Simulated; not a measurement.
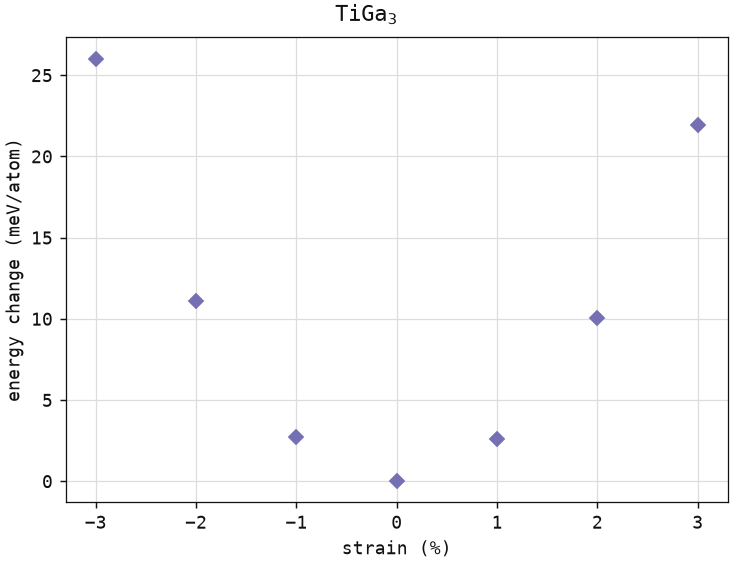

Caption: Energy change against strain for TiGa₃, space group I4/mmm (No. 139).

The energy rises on both sides of the starting structure, which is therefore the lowest of these points. The energy change is 26.02 meV/atom at strain −3 % and 21.91 meV/atom at 3 %; the lowest computed point is at strain 0 % (0.00 meV/atom), and no other minimum shows. The solid is metallic at every point.

Computed with an electronic-structure code: energy, stress and cell of a relaxed crystal along a series of strains, atoms and what the cell freedom names relaxed within the symmetry; plane waves with PAW datasets, Γ-centred k mesh; energies extrapolated to zero smearing. Level: r2SCAN, no spin polarisation.

wave cutoff 500 eV; k mesh 10×10×4; occupations Gaussian; smearing width 0.1 eV; strain kind biaxial in the ab plane; cell freedom length and tilt of c free.

Cell as given: a = 3.761 Å, b = 3.761 Å, c = 8.732 Å, α = 90.00°, β = 90.00°, γ = 90.00°; 8 atoms.

Wall-clock times with 8 atoms in the input: r2SCAN single point, 30 s; r2SCAN cell relaxation (6 runs), 96 s to 1.9 min each. They ran on one thread of Intel Xeon 6975P-C (Granite Rapids). Each time covers all that its run computed. The hosts were shared with other jobs. The program was a development build.
